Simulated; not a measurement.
# Energy of HfRu along a shift of atoms along one path

System: HfRu (2 atoms in the cell).
Method: DFT PBEsol, scalar-relativistic, plane waves, PAW, no spin polarisation.

The 6 runs differ only in the geometry, by a shift of atoms along one path in a fixed cell. The shift s is measured from run 4: Ru2 moves along the Cartesian direction (−1.00, 0.00, 0.00). The structure derives from an entry of the Crystallography Open Database.

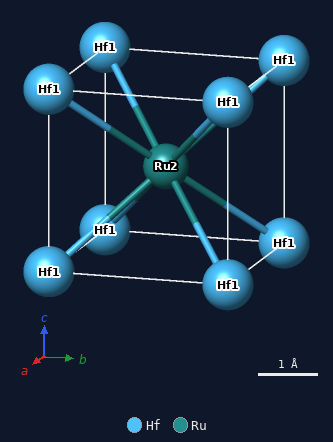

Figure 1. The structure of run 4 (ball-and-stick view of the cell of the calculation, seen slightly off an axis; atoms are numbered from 1 in the order of the input). An atom can appear more than once, as a periodic image.

## Input of run 4
```yaml
crystal:
  lattice:
    - [3.225, 0.0, 0.0]
    - [0.0, 3.225, 0.0]
    - [0.0, 0.0, 3.225]
  atoms:
    - { symbol: Hf, position: [0.0, 0.0, 0.0] }
    - { symbol: Ru, position: [0.507751938, 0.5, 0.5] }
basis:
  ecutwfc: 420
kpoints:
  mp_grid: { grid: [14, 14, 14] }
hamiltonian:
  xc: pbesol
scf:
  occupations: { method: gaussian, width: 0.15 }
output:
  forces: true
  stress: true
  eigenvalues: true
```

Command:
```bash
dft run input.yaml --threads 1 --pin off --max-ram 2560MiB --backend cpu --events-out ev --progress --plain --runs-dir out
```

Run 3 differs from it as follows:
```diff
-    - { symbol: Ru, position: [0.507751938, 0.5, 0.5] }
+    - { symbol: Ru, position: [0.519379845, 0.5, 0.5] }
```

## Results, with one run withheld

| run | shift s of Ru2 (Å) | free energy per atom, from the lowest run given (meV) | pressure (GPa) | force along the path (eV/Å) |
| --- | --- | --- | --- | --- |
| 1 | −0.0625 | 11.97 | −2.62 | 0.558 |
| 2 | −0.0500 | 8.73 | −2.75 | 0.479 |
| 3 | −0.0375 | ? | ? | ? |
| 4 | 0.0000 | 0.75 | −3.07 | 0.160 |
| 5 | 0.0125 | 0.00 | −3.11 | 0.080 |
| 6 | 0.0750 | 3.74 | −2.95 | −0.319 |

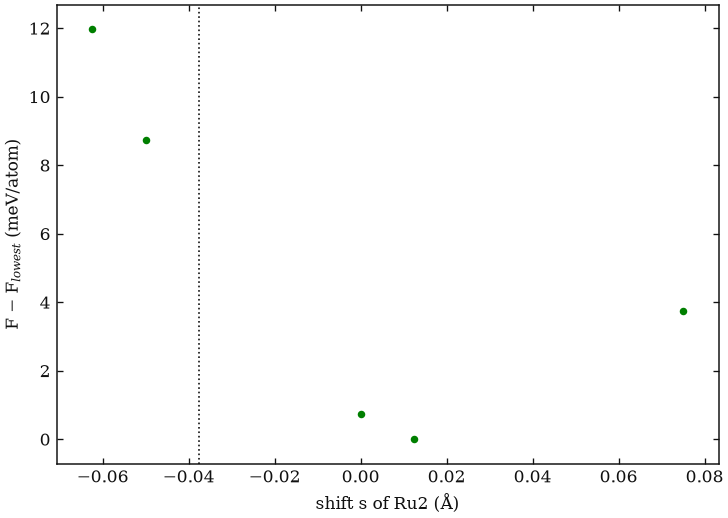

Figure 2. Free energy per atom of the runs given; the dotted line marks run 3.

Fit the runs given and predict run 3.

A cubic polynomial in the coordinate, fitted to the 5 runs given, misses them by under 0.01 meV per atom. With x = s + 0.0050, it reads F = 1.189 − 95.848 x + 1595 x² + 20.732 x³ (meV per atom). At run 3 it gives 5.99 meV per atom, and the run itself gives 5.99. The slope of the fit gives a force −dF/ds of 0.399 eV/Å along the path (summed over the atoms that move), and the printed forces give 0.399 eV/Å. The fit has its minimum at s = 0.0250 Å.

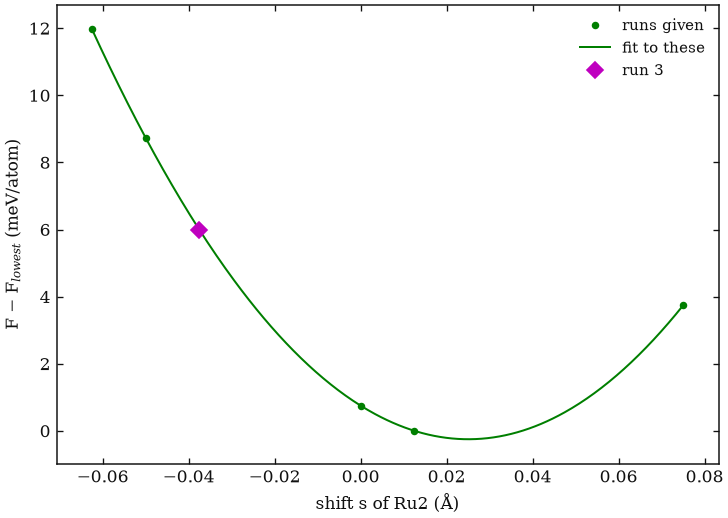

Figure 3. The fit and the withheld run.

## Output, shortened to warnings, some set-up lines, iterations and results (run 3)
```
Basis set: ecut = 420 eV, 691 PW (Γ), exchange–correlation on 48×48×48 points (8 copies of the dense FFT grid, shifted against one another)
Symmetry: 8 space group operations
k-points: 288 of 2744 (time reversal used)
Initial density: superposition of atomic densities (neutral atoms: chi_scale 0, normalization atom), corrected by the library's trained network
[...]
SCF iter   1: F=—  HF=-21416.052990 eV  |F-HF|=—  |Δ(HF+E_count)|=         —  Δρ=1.64e-2  dr2=1.57e-1  ethr=1.77e-3  ⟨swp⟩=4.9  Hψ=28653  notcnv=0
SCF iter   2: F=—  HF=-21416.038726 eV  |F-HF|=—  |Δ(HF+E_count)|=   1.43e-2  Δρ=7.96e-3  dr2=4.21e-2  ethr=3.75e-4  ⟨swp⟩=1.0  Hψ=9792  notcnv=0
SCF iter   3: F=—  HF=-21416.033573 eV  |F-HF|=—  |Δ(HF+E_count)|=   5.15e-3  Δρ=1.40e-3  dr2=7.78e-4  ethr=1.00e-4  ⟨swp⟩=1.7  Hψ=7641  notcnv=0  defer=8
SCF iter   4: F=—  HF=-21416.033600 eV  |F-HF|=—  |Δ(HF+E_count)|=   2.67e-5  Δρ=6.14e-4  dr2=1.96e-4  ethr=1.85e-6  ⟨swp⟩=2.4  Hψ=13651  notcnv=0  defer=8
SCF iter   5: F=—  HF=-21416.033322 eV  |F-HF|=—  |Δ(HF+E_count)|=   2.78e-4  Δρ=2.02e-4  dr2=8.82e-6  ethr=4.67e-7  ⟨swp⟩=2.3  Hψ=13168  notcnv=0  defer=8
SCF iter   6: F=—  HF=-21416.033306 eV  |F-HF|=—  |Δ(HF+E_count)|=   1.61e-5  Δρ=4.85e-5  dr2=8.74e-7  ethr=2.10e-8  ⟨swp⟩=2.0  Hψ=13283  notcnv=0  defer=8
SCF iter   7: F=-21416.033306 eV  HF=-21416.033306 eV  |F-HF|=4.28e-8  |Δ(HF+E_count)|=   1.17e-7  Δρ=1.15e-5  dr2=5.30e-8  ethr=2.38e-10  ⟨swp⟩=7.2  Hψ=34372  notcnv=0
SCF 1 converged in 7 iterations: F = -21416.033306 eV  dr2 = 5.30e-8
SCF converged after 7 iterations
Free energy (F): -21416.033306 eV
Harris-Foulkes:  -21416.033306 eV  (|F-HF|=4.28e-8)
Internal energy: -21416.027708 eV  (E = F + TS)
E sigma→0 (E₀):  -21416.030507 eV
Entropy (-TS):   -0.005598 eV (-2.799 meV/atom)
Fermi energy:    22.828417 eV
--- Per-component energies (eV) ---
  E_band       = 48.801994
  E_kinetic    = 941.441904
  E_local      = -6068.832566  (includes V_loc(G=0)·N_el)
  E_nonlocal   = -892.258431
  E_hartree    = 2690.621241
  E_xc         = -488.501031
  E_vxc        = -506.272802  (∫ρ·V_xc dr)
  E_paw        = -10208.367522  (= ΣΔE_a)
  E_vpaw       = 1193.486107  (= ΣTr[D̂ρ^β])
  E_aug_tail   = -0.000191  (compensation charges beyond the density's cutoff)
  E_ewald      = -7391.635501
  E_core_change = 1.504388  (= ΣΔE_core)
  E_smearing   = -0.005598  (= −TS)
  E_closure    = 0.000000  (closes the sum)
  Σ components = -21416.033306   (vs F -21416.033306, Δ=0.00e0)
--- Forces (eV/Å), atoms counted from 1 ---
  atom   1  Hf     0.39898441     0.00000000     0.00000000
  atom   2  Ru    -0.39898889     0.00000000     0.00000000
  max |Σ_I F_I| component: 4.48e-6 eV/Å
--- Stress (GPa, compression-positive) ---
       -2.945664       0.000000       0.000000
       -0.000000      -2.820376       0.000000
        0.000000       0.000000      -2.820376
  P = ⅓ Tr σ = -2.8621 GPa (-28.621 kbar)
```

Notes: Spin–orbit coupling is left out, which matters for Hf.

Time and hardware: 6 timed runs behind this (PBEsol single point; inputs of 2 atoms) took 15 to 28 s of wall time each (median 16 s), on one thread of virtual AMD Turin (Zen 5). The hosts were shared, so the times are rough. The program was a development build.
